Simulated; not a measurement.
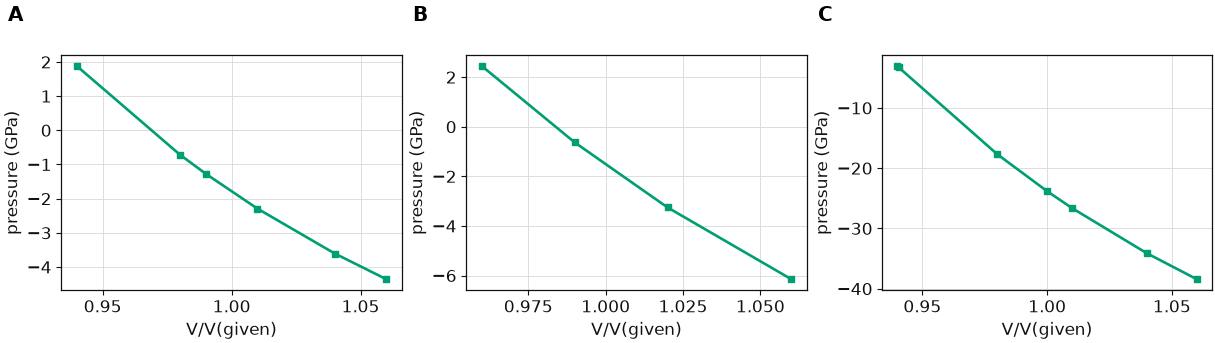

Each panel shows the pressure against V/V(given) for one of these solids: Re, Fm-3m (No. 225), 15.4 Å³/atom; Si, Fd-3m (No. 227), 20.0 Å³/atom; Sn, I4_1/amd (No. 141), 27.0 Å³/atom.

Method: periodic Kohn-Sham DFT of a crystal at fixed atoms, scaled to the stated factor times the given cell; pressure positive in compression, energy less spherical unpolarised free atoms. Level: LDA.

> Which panel belongs to which solid?

A is Sn (pressure from −4.358 GPa to 1.878 GPa); B is Si (pressure from −6.148 GPa to 2.444 GPa); C is Re (pressure from −38.4 GPa to −3.1 GPa).

For Re, limits of the calculation: cell far from its zero-pressure volume; no spin-orbit coupling on heavy atoms; the volumes run don't bracket the minimum of the energy, so any equilibrium value is extrapolated.

For Sn, limits of the calculation: PAW files made with PBE; field gradient without spin-orbit coupling on heavy atoms; no gap: field gradients move with the k mesh; the atomic fractions, and in a volume scan the shape, are frozen while scaling, which makes layered, chain and framework solids too stiff.

Cost: 17 timed runs behind this took 2 to 20 s of wall time each (median 6.1 s), on one thread of various Arm Neoverse and Intel Xeon processors. Launch command: `dft run input.yaml --threads 1 --pin off --max-ram 3072MiB --backend cpu --events-out ev --progress --plain --runs-dir out`. The hosts were shared, so the times are rough. The program was a development build.
